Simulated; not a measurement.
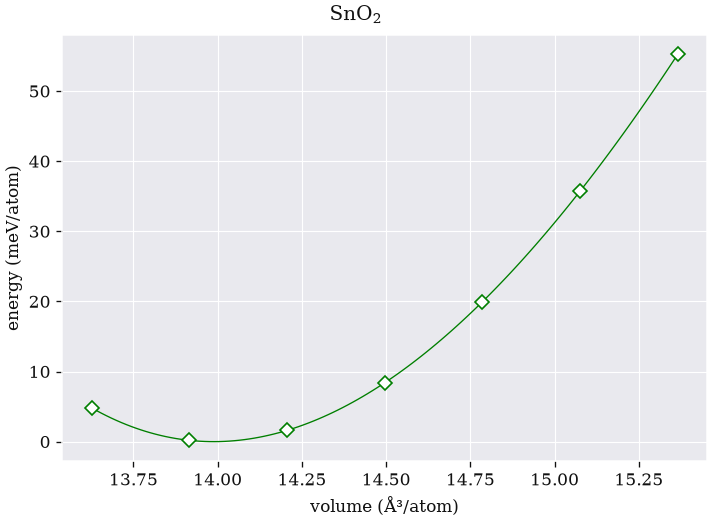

The figure shows the energy against volume for SnO₂, space group R-3m (No. 166).

The given structure:
```
Sn O
1.0
     1.61709    0.93363    4.80059
    -1.61709    0.93363    4.80059
     0.00000   -1.86726    4.80059
Sn O
1 2
Direct
  0.50000 0.50000 0.50000
  0.76283 0.76283 0.76283
  0.23717 0.23717 0.23717
```

Method: plane-wave DFT, no spin polarisation; energies at scaled volumes of the given cell, shape and fractions fixed, counted from the fit's minimum, third-order Birch-Murnaghan fit. Level: PBEsol.

k mesh 10×10×10; occupations Fermi–Dirac; smearing width 0.05 eV; potentials built-in PAW; wave cutoff 420 eV; density cutoff 1680 eV.

This calculation gives: equilibrium volume 13.99 Å³/atom and bulk modulus 156 GPa.

Now the level changes from PBEsol to r2SCAN. The second calculation uses wave cutoff 500.0 eV. How do these quantities change?

The equilibrium volume falls from 13.99 to 13.83 Å³/atom (−1.1 %) and the bulk modulus rises from 156 to 171 GPa (+10 %).

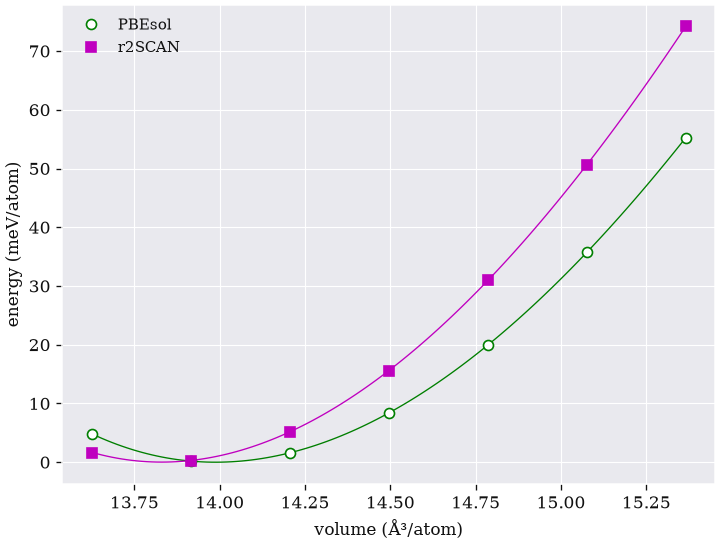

The two results together.

For both, limits of the calculation: the atomic fractions, and in a volume scan the shape, are frozen while scaling, which makes layered, chain and framework solids too stiff.

V0 and the bulk modulus come from third-order Birch–Murnaghan fits.

Wall time of the runs with 3 atoms in the input: PBEsol single point (7 runs), 3.2 to 6.1 s each; r2SCAN single point (7 runs), 6.1 to 13 s each; PBEsol equation of state, 33 s; r2SCAN equation of state, 64 s. They ran on one thread of Intel Xeon at 2.3 GHz. This isn't a like-for-like benchmark. The hosts were shared, and the program was a development build.
